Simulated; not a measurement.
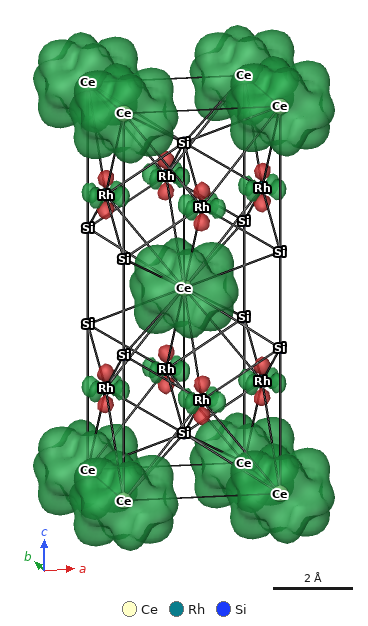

*CeSi2Rh2. Isosurfaces of the spin density (up minus down) at +0.005 (green) and −0.005 e/Å³ (red), seen slightly off an axis. Sticks mark near contacts.*

Space group I4/mmm; a structure from a database of computed crystals, not necessarily the ambient phase; computed pressure about −5 GPa in this cell; the SCF solution may not be the lowest one; no Hubbard U on the f states and no spin–orbit coupling; spin-polarised.

Computed with an electronic-structure code, Kohn-Sham DFT of a periodic cell, PBEsol, built-in PAW.

> Which atoms carry the moments, and with what signs?

The spin density sits on Ce: +0.5 μB (×2) in one cell of 10 atoms: parallel moments, as they must be, since the calculation's own cell holds one magnetic site. The cell of the calculation (5 atoms) carries 0.5 μB of net spin moment.

Run time: the PBEsol single point behind this (5 atoms in its input) needed 42 s of wall time on 2 threads of AMD EPYC 7R43 (Zen 3), with a peak memory of 0.71 GiB. The host was shared, and the program was a development build.
